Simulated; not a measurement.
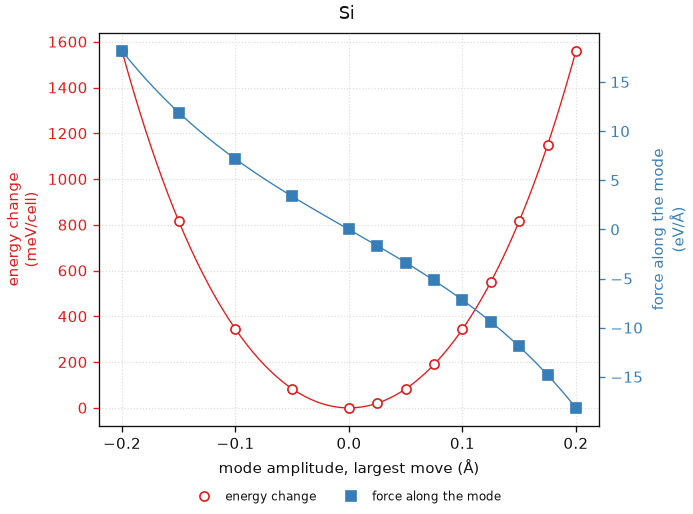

Plotted: energy change and force along the mode against mode amplitude for Si, space group Fd-3m (No. 227).

The given structure:
```
CELL_PARAMETERS angstrom
0.00000 -2.73488 -2.73488
-2.73488 0.00000 -2.73488
2.73488 2.73488 -5.46976
ATOMIC_POSITIONS crystal
Si 0.75000 0.75000 0.75000
Si 0.25000 0.25000 0.25000
Si 0.37500 0.37500 0.87500
Si 0.87500 0.87500 0.37500
```

Displacement pattern for amplitude 1 (x, y, z for each atom, in the order of the cell):
```
atom      x      y      z
 Si1   0.58   0.58  -0.58
 Si2  -0.58  -0.58   0.58
 Si3   0.58   0.58  -0.58
 Si4  -0.58  -0.58   0.58
```

How it was computed, with an electronic-structure code: a normal mode of the cell frozen into a crystal at growing amplitude, by plane-wave density functional theory with PAW datasets, free energies less that of the undisturbed cell; scalar-relativistic. Level: PBE, no spin polarisation.

| setting | value |
| --- | --- |
| wave cutoff | 420 eV |
| k mesh | 12×12×8 |
| occupations | Gaussian |
| smearing width | 0.05 eV |
| k shift | (0, 0, 0) (mesh steps) |
| start | relaxed |

The points at mode amplitude −0.15, −0.05, 0.1 and 0.2 follow from computed ones by symmetry.

Is the starting structure at a minimum along this coordinate?

Answer. Yes: the energy rises on both sides of the starting structure, which is therefore a minimum along this path.

What does the force along the mode do across the range?

Answer. It falls from 18.2 eV/Å at mode amplitude −0.200 Å to −18.2 eV/Å at 0.200 Å, and changes sign near 0.000 Å.

The computed values:

```csv
"mode amplitude, largest move (Å)",energy change (meV/cell),force along the mode (eV/Å)
-0.200,1559.3,18.2
-0.150,815.7,11.9
-0.100,343.9,7.2
-0.050,83.2,3.4
0.000,0.0,0.0
0.025,20.6,-1.7
0.050,83.2,-3.4
0.075,189.8,-5.2
0.100,343.9,-7.2
0.125,550.3,-9.4
0.150,815.7,-11.9
0.175,1148.6,-14.8
0.200,1559.3,-18.2
```

Run times: 9 of the runs behind this (PBE single point; inputs of 4 atoms) took 9.2 to 14 s of wall time each (median 11 s), on 2 threads of Intel Xeon at 2.7 GHz. Launch command: `dft run input.yaml --threads 2 --pin off --max-ram 5120MiB --backend cpu --events-out ev --progress --plain --runs-dir out`. The hosts were shared, and the program was a development build.
